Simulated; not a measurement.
System: zincblende AgI, space group F-43m, 2 atoms in the primitive cell, in a cell relaxed beforehand; cubic a = 6.348 Å. Here all lengths are changed by ±0.5 %, and the atoms are carried along without relaxing. Method: LDA, all-electron LAPW, spin-orbit coupling, no magnetisation, 6×6×6 k mesh.

Unstrained, the conduction levels that are followed lie 0.82 eV (Γ), 2.27 eV (L) and 2.99 eV (X) above the valence top at Γ.

How will the band edges respond?

Answer. For each 1 % of strain: −2 meV at Γ, +19 meV at L and +83 meV at X. Over dlnV = 3 % that gives deformation potentials of −0.1 eV at Γ, +0.6 eV at L and +2.8 eV at X, against the valence top.

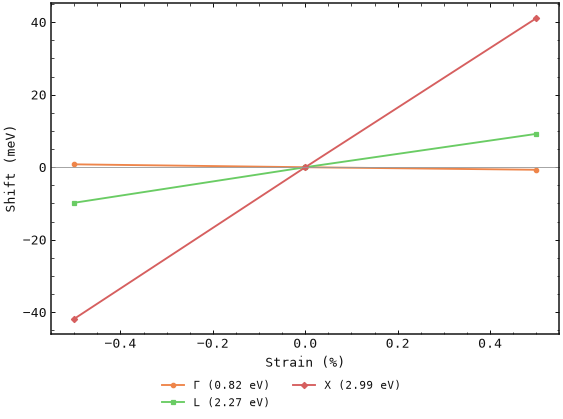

Shifts of the lowest conduction level at the points named, against the centre of the valence top at Γ (unstrained energies in the legend).

LDA, GGA and most meta-GGA functionals understate gaps.

Time and hardware: 3 timed runs behind this (inputs of 2 atoms) took 36 to 37 s of wall time each, on one thread of Intel Xeon 6975P-C (Granite Rapids). The hosts were shared, and the program was a development build.
